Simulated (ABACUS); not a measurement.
## Geometry relaxation of Ge (part 1 of 2)

- system: Ge (I4₁/amd, 2 atoms in the cell)
- method: Kohn-Sham DFT of a periodic cell, LDA, PseudoDojo NC SR 0.4.1 LDA stringent, no spin polarisation (ABACUS 3.10.1)

The structure derives from a Materials Project entry.

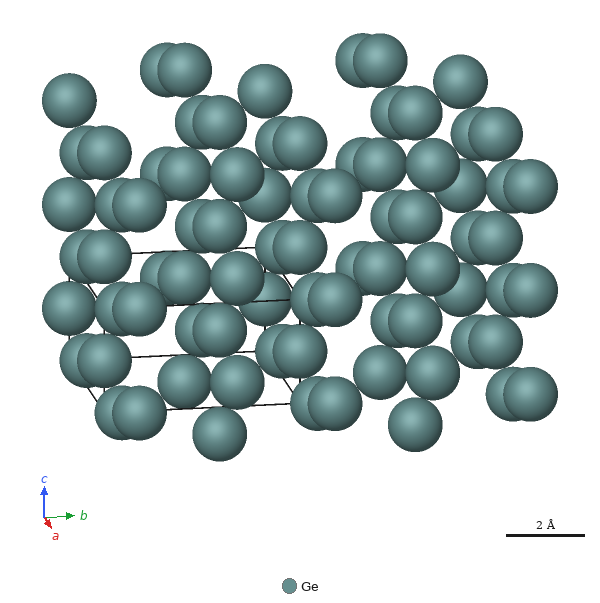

Figure 1. The input geometry (spheres-only view of the cell 2 times as large as that of the calculation, set on its symmetry axes, repeated 2 × 2 × 3, seen slightly off an axis).

### Key numbers

```csv
quantity,value
outcome,converged
space group (tolerance 0.01 Å),I4₁/amd (141)
electrons treated,44
free energy,−15207.3493 eV
Fermi energy,13.350 eV
gap on the k-point mesh,none (metallic)
pressure,0.02 GPa
final volume,36.45 Å³
largest force (length of the vector) at the end,under 0.001 eV/Å
final cell,"a = 3.879 Å, b = 3.879 Å, c = 3.879 Å, α = 97.38°, β = 97.38°, γ = 138.00°"
hardware,"4 threads of AMD EPYC (Zen 5), 16 GiB of memory available, shared host"
```

### Notes

Points of doubt noted for this run: home made orbitals.

### Input
```python
"""Relaxation by an ASE optimiser with ABACUS as a small file-based calculator."""
import re
import subprocess
import numpy as np
from ase.calculators.calculator import Calculator, all_changes
from ase.filters import FrechetCellFilter
from ase.io import read
from ase.optimize import BFGS
from ase.stress import full_3x3_to_voigt_6_stress
from ase.units import Bohr, GPa

atoms = read("POSCAR")
atoms = atoms[(-atoms.numbers).argsort(kind="stable")]  # ABACUS lists atoms element by element
pseudo = {'Ge': 'Ge.upf'}
orbital = {'Ge': 'Ge_confined-atom_7au_3s3p2d.orb'}
magmoms = None
kmesh = [10, 10, 10]
params = {
    'suffix': 'Ge',
    'calculation': 'scf',
    'basis_type': 'lcao',
    'pseudo_dir': './',
    'orbital_dir': './',
    'symmetry': 1,
    'dft_functional': 'pz',
    'ecutwfc': 124,
    'pseudo_rcut': 10,
    'nspin': 1,
    'nbands': 27,
    'ks_solver': 'scalapack_gvx',
    'smearing_method': 'fd',
    'smearing_sigma': 0.00367493,
    'scf_thr': 1e-07,
    'scf_nmax': 100,
    'mixing_type': 'broyden',
    'mixing_beta': 0.7,
    'cal_force': 1,
    'cal_stress': 1,
    'out_mul': 1,
}


def write_input(atoms):
    symbols = atoms.get_chemical_symbols()
    elements = list(dict.fromkeys(symbols))
    lines = ["ATOMIC_SPECIES"] + [f"{e} {atoms.get_masses()[symbols.index(e)]:.4f} {pseudo[e]}" for e in elements]
    if orbital:
        lines += ["", "NUMERICAL_ORBITAL"] + [orbital[e] for e in elements]
    lines += ["", "LATTICE_CONSTANT", f"{1 / Bohr:.10f}", "", "LATTICE_VECTORS"]
    lines += [" ".join(f"{x:.10f}" for x in v) for v in atoms.cell]
    lines += ["", "ATOMIC_POSITIONS", "Direct"]
    for e in elements:
        lines += ["", e, "0.0", str(symbols.count(e))]
        for i, p in enumerate(atoms.get_scaled_positions(wrap=False)):
            if symbols[i] == e:
                mag = "" if magmoms is None else " mag " + " ".join(str(x) for x in (magmoms[i] if isinstance(magmoms[i], list) else [magmoms[i]]))
                lines.append(" ".join(f"{x:.10f}" for x in p) + " 1 1 1" + mag)
    open("STRU", "w").write("\n".join(lines) + "\n")
    open("KPT", "w").write("K_POINTS\n0\nGamma\n%d %d %d 0 0 0\n" % tuple(kmesh))
    open("INPUT", "w").write("INPUT_PARAMETERS\n" + "".join(f"{k:<20s}{v}\n" for k, v in params.items()))


class Abacus(Calculator):
    implemented_properties = ["energy", "free_energy", "forces", "stress"]

    def calculate(self, atoms=None, properties=("energy",), system_changes=all_changes):
        super().calculate(atoms, properties, system_changes)
        write_input(self.atoms)
        subprocess.run(['mpirun', '-np', '4', 'abacus'], check=True)
        log = open("OUT.Ge/running_scf.log").read()
        if "charge density convergence is achieved" not in log:
            raise RuntimeError("SCF not converged")
        rows = lambda title, n: np.array([l.split()[-3:] for l in log.split(title)[-1].split("\n")[2:2 + n]], float)
        energy = float(re.findall(r"FINAL_ETOT_IS (\S+)", log)[-1])
        stress = -rows("TOTAL-STRESS", 3) / 10 * GPa  # ABACUS prints kbar, compression positive
        self.results = dict(energy=energy, free_energy=energy, forces=rows("TOTAL-FORCE", len(self.atoms)), stress=full_3x3_to_voigt_6_stress(stress))


atoms.calc = Abacus()
opt = BFGS(FrechetCellFilter(atoms), logfile="opt.log", trajectory="relax.traj")
print("optimiser converged:", opt.run(fmax=0.02, steps=60))
```

### File POSCAR
```
Ge
1.0
   -2.5744897190      2.5744897190      1.3974126432
    2.5744897190     -2.5744897190      1.3974126432
    2.5744897190      2.5744897190     -1.3974126432
Ge
2
Direct
    0.5000000000      0.5000000000      0.0000000000
    0.2500000000      0.7500000000      0.5000000000
```

### File INPUT
```
INPUT_PARAMETERS
suffix              Ge
calculation         scf
basis_type          lcao
pseudo_dir          ./
orbital_dir         ./
symmetry            1
dft_functional      pz
ecutwfc             124
pseudo_rcut         10
nspin               1
nbands              27
ks_solver           scalapack_gvx
smearing_method     fd
smearing_sigma      0.00367493
scf_thr             1e-07
scf_nmax            100
mixing_type         broyden
mixing_beta         0.7
cal_force           1
cal_stress          1
out_mul             1
```

### File STRU
```
ATOMIC_SPECIES
Ge 72.6300 Ge.upf

NUMERICAL_ORBITAL
Ge_confined-atom_7au_3s3p2d.orb

LATTICE_CONSTANT
1.8897261258

LATTICE_VECTORS
-2.5604884123 2.5604884123 1.3898894614
2.5604884123 -2.5604884123 1.3898894614
2.5604884123 2.5604884123 -1.3898894614

ATOMIC_POSITIONS
Direct

Ge
0.0
2
0.5000000000 0.5000000000 0.0000000000 1 1 1
0.2500000000 0.7500000000 0.5000000000 1 1 1
```

### File KPT
```
K_POINTS
0
Gamma
10 10 10 0 0 0
```

Command:
```bash
OMP_NUM_THREADS=1 python run_abacus.py > log
```

### The program's output
```
ABACUS v3.10.1

               Atomic-orbital Based Ab-initio Computation at UStc

 ------------------------------------------------------------------------------------

 READING GENERAL INFORMATION
                           global_out_dir = OUT.Ge/
                           global_in_card = INPUT
                               pseudo_dir = ./
                              orbital_dir = ./
                                    DSIZE = 4
                                    GSIZE = 1

 READING UNITCELL INFORMATION
                                    ntype = 1
                  lattice constant (Bohr) = 1.88973
              lattice constant (Angstrom) = 1

 READING ATOM TYPE 1
                               atom label = Ge
                      L=0, number of zeta = 3
                      L=1, number of zeta = 3
                      L=2, number of zeta = 2
             number of atom for this type = 2

                        TOTAL ATOM NUMBER = 2
DIRECT COORDINATES
    atom                   x                   y                   z     mag                  vx                  vy                  vz
taud_Ge1            0.5000000000        0.5000000000        0.0000000000  0.0000        0.0000000000        0.0000000000        0.0000000000
taud_Ge2            0.2500000000        0.7500000000        0.5000000000  0.0000        0.0000000000        0.0000000000        0.0000000000

                          Volume (Bohr^3) = 245.97
                             Volume (A^3) = 36.449

 Lattice vectors: (Cartesian coordinate: in unit of a_0)
             -2.56049            +2.56049            +1.38989
             +2.56049            -2.56049            +1.38989
             +2.56049            +2.56049            -1.38989
 Reciprocal vectors: (Cartesian coordinate: in unit of 2 pi/a_0)
                   +0           +0.195275           +0.359741
            +0.195275                  +0           +0.359741
            +0.195275           +0.195275                  +0
 The esolver type has been set to : ksdft_lcao

                PAO radial cut off (Bohr) = 10

 Read in pseudopotential file is Ge.upf
                     pseudopotential type = NC
          exchange-correlation functional = SLA PW NOGXNOGC
                 nonlocal core correction = 1
                        valence electrons = 22
                                     lmax = 2
                           number of zeta = 5
                     number of projectors = 6
                           L of projector = 0
                           L of projector = 0
                           L of projector = 1
                           L of projector = 1
                           L of projector = 2
                           L of projector = 2
 XC functional updated to : pz
          exchange-correlation functional = PZ
     initial pseudo atomic orbital number = 26

 SETUP THE ELECTRONS NUMBER
            electron number of element Ge = 22
      total electron number of element Ge = 44
            AUTOSET number of electrons:  = 44
                           occupied bands = 22
                                   NLOCAL = 44
                                   NBANDS = 27
                                   NBANDS = 27
                                   NLOCAL = 44

%%%%%%%%%%%%%%%%%%%%%%%%%%%%%%%%%%%%%%%%%%%%%%%%%%%%%%%%%%%%%%%%%%%%%%%%%%%%%%%%%%%%%%%%%%%%%%%%%%%%%%%%%%
 Warning: the number of valence electrons in pseudopotential > 4 for Ge: [Ar] 3d10 4s2 4p2
 Pseudopotentials with additional electrons can yield (more) accurate outcomes, but may be less efficient.
 If you're confident that your chosen pseudopotential is appropriate, you can safely ignore this warning.
%%%%%%%%%%%%%%%%%%%%%%%%%%%%%%%%%%%%%%%%%%%%%%%%%%%%%%%%%%%%%%%%%%%%%%%%%%%%%%%%%%%%%%%%%%%%%%%%%%%%%%%%%%

 SETUP THE PLANE WAVE BASIS
 energy cutoff for charge/potential (unit:Ry) = 496
            fft grid for charge/potential = [ 54, 54, 54 ]
                        fft grid division = [ 2, 2, 2 ]
        big fft grid for charge/potential = [ 27, 27, 27 ]
                                     nbxx = 5103
                                     nrxx = 40824

 SETUP PLANE WAVES FOR CHARGE/POTENTIAL
                    number of plane waves = 45799
                         number of sticks = 1411

 PARALLEL PW FOR CHARGE/POTENTIAL
     PROC   COLUMNS(POT)             PW
        1            353          11451
        2            352          11448
        3            353          11450
        4            353          11450
 --------------- sum -------------------
        4           1411          45799
                            number of |g| = 2275
                                  max |g| = 44.8398
                                  min |g| = 0.0762648

----------- Double Check Mixing Parameters Begin ------------
mixing_type: broyden
mixing_beta: 0.7
mixing_gg0: 1
mixing_gg0_min: 0.1
mixing_ndim: 8
----------- Double Check Mixing Parameters End ------------

 LATTICE VECTORS: (CARTESIAN COORDINATE: IN UNIT OF A0)
             -2.56049            +2.56049            +1.38989
             +2.56049            -2.56049            +1.38989
             +2.56049            +2.56049            -1.38989
                       right hand lattice = 1
                                   NORM_A = 3.87866
                                   NORM_B = 3.87866
                                   NORM_C = 3.87866
                           ALPHA (DEGREE) = 97.3777
                           BETA  (DEGREE) = 97.3777
                           GAMMA (DEGREE) = 138.003

 The lattice vectors have been changed (STRU_SIMPLE.cif)

(for optimal symmetric configuration:)
                             BRAVAIS TYPE = 6
                     BRAVAIS LATTICE NAME = 06. Tetrogonal I (body-centered)
                                    ibrav = 6
                                    IBRAV = 6
                                  BRAVAIS = BODY CENTERED TETROGONAL CELL
                       LATTICE CONSTANT A = 5.12098
                                C/A RATIO = 0.542822
Original cell was already a primitive cell.
                        ROTATION MATRICES = 16
              PURE POINT GROUP OPERATIONS = 8
                   SPACE GROUP OPERATIONS = 16
                                       C2 = 3
                                       C3 = 0
                                       C4 = 0
                                       C6 = 0
                                       S1 = 2
                                       S3 = 0
                                       S4 = 2
                                       S6 = 0
                              POINT GROUP = D_2d
               POINT GROUP IN SPACE GROUP = D_4h

 SETUP K-POINTS
                                    nspin = 1
                   Input type of k points = Monkhorst-Pack(Gamma)
                                   nkstot = 1000
                       right hand lattice = 1
(for reciprocal lattice: )
                             BRAVAIS TYPE = 6
                     BRAVAIS LATTICE NAME = 06. Tetrogonal I (body-centered)
                                    ibrav = 6
                       right hand lattice = 1
(for k-lattice: )
                             BRAVAIS TYPE = 6
                     BRAVAIS LATTICE NAME = 06. Tetrogonal I (body-centered)
                                    ibrav = 6
                       right hand lattice = 1
                        ROTATION MATRICES = 16
                               nkstot_ibz = 102
K-POINTS REDUCTION ACCORDING TO SYMMETRY
     IBZ    DIRECT_X    DIRECT_Y    DIRECT_Z  WEIGHT  ibz2bz
       1  0.00000000  0.00000000  0.00000000  0.0010       0
       2 -0.10000000  0.00000000  0.10000000  0.0080       1
       3 -0.20000000  0.00000000  0.20000000  0.0080       2
       4 -0.30000000  0.00000000  0.30000000  0.0080       3
       5 -0.40000000  0.00000000  0.40000000  0.0080       4
       6  0.50000000  0.00000000  0.50000000  0.0040       5
       7  0.10000000  0.10000000 -0.20000000  0.0080      11
       8 -0.10000000 -0.20000000  0.30000000  0.0160      12
       9 -0.10000000 -0.30000000  0.40000000  0.0160      13
      10  0.40000000  0.10000000  0.50000000  0.0160      14
      11  0.50000000  0.10000000  0.40000000  0.0160      15
      12 -0.40000000  0.10000000  0.30000000  0.0160      16
      13 -0.10000000  0.30000000 -0.20000000  0.0160      17
      14 -0.20000000  0.10000000  0.10000000  0.0160      18
      15 -0.10000000  0.10000000  0.00000000  0.0040      19
      16 -0.20000000 -0.20000000  0.40000000  0.0080      22
      17  0.30000000  0.20000000  0.50000000  0.0160      23
      18  0.40000000  0.20000000  0.40000000  0.0160      24
      19  0.50000000  0.20000000  0.30000000  0.0160      25
      20 -0.20000000  0.40000000 -0.20000000  0.0160      26
      21 -0.20000000  0.30000000 -0.10000000  0.0160      27
      22 -0.20000000  0.20000000  0.00000000  0.0040      28
      23  0.30000000  0.30000000  0.40000000  0.0080      33
      24  0.40000000  0.30000000  0.30000000  0.0160      34
      25  0.50000000  0.30000000  0.20000000  0.0160      35
      26 -0.40000000  0.30000000  0.10000000  0.0160      36
      27 -0.30000000  0.30000000  0.00000000  0.0040      37
      28  0.40000000  0.40000000  0.20000000  0.0080      44
      29  0.50000000  0.40000000  0.10000000  0.0160      45
      30 -0.40000000  0.40000000  0.00000000  0.0040      46
[... 72 further k points ...]

                               nkstot now = 102
[... K-POINTS DIRECT COORDINATES: 102 rows ...]

           k-point number in this process = 102
       minimum distributed K point number = 102
[... stars of the k points ...]

[... K-POINTS CARTESIAN COORDINATES: 102 rows ...]

[... K-POINTS DIRECT COORDINATES: 102 rows ...]

 SETUP PLANE WAVES FOR WAVE FUNCTIONS
     energy cutoff for wavefunc (unit:Ry) = 124
              fft grid for wave functions = [ 54, 54, 54 ]
                    number of plane waves = 8395
                         number of sticks = 457

 PARALLEL PW FOR WAVE FUNCTIONS
     PROC   COLUMNS(POT)             PW
        1            114           2098
        2            114           2098
        3            115           2099
        4            114           2100
 --------------- sum -------------------
        4            457           8395

 SET NONLOCAL PSEUDOPOTENTIAL PROJECTORS
 max number of nonlocal projetors among all species is 6

 -------------------------------------------
 SELF-CONSISTENT
 -------------------------------------------

 SETUP SEARCHING RADIUS FOR PROGRAM TO SEARCH ADJACENT ATOMS
                  longest orb rcut (Bohr) = 7
   longest nonlocal projector rcut (Bohr) = 1.54
                     search radius (Bohr) = 17.1
              searching radius is (Bohr)) = 17.1
         searching radius unit is (Bohr)) = 1.89
                         PeriodicBoundary = 1
                        Radius(unit:lat0) = 9.04
                                   glayer = [ 5, 5, 4 ]
                             glayer_minus = [ 4, 4, 3 ]

Find the coordinate range of the input atom(unit:lat0).
                                  min_tau = [ -28.2, -28.2, -14.6 ]
                                  max_tau = [ 30.7, 28.2, 16.7 ]
                                BoxNumber = [ 9, 9, 7 ]

 SETUP EXTENDED REAL SPACE GRID FOR GRID INTEGRATION
                          real space grid = [ 54, 54, 54 ]
                 big cell numbers in grid = [ 27, 27, 27 ]
             meshcell numbers in big cell = [ 2, 2, 2 ]
                        extended fft grid = [ 41, 41, 28 ]
                dimension of extened grid = [ 110, 110, 84 ]
                            UnitCellTotal = 125
              Atom number in sub-FFT-grid = 2
    Local orbitals number in sub-FFT-grid = 44
                                ParaV.nnr = 27346
                                 init_chg = atomic

 LCAO ALGORITHM --------------- ION=   1  ELEC=   1--------------------------------

 Density error is 0.0157148948223
----------------------------------------------------------
     Energy           Rydberg                 eV
----------------------------------------------------------
 E_KohnSham     -1117.7190879048     -15207.3483588688
 E_Harris       -1118.9962874706     -15224.7255504456
 E_Fermi        0.9849525326         13.4009667028
----------------------------------------------------------

 LCAO ALGORITHM --------------- ION=   1  ELEC=   2--------------------------------

 Density error is 0.00535081437442
```
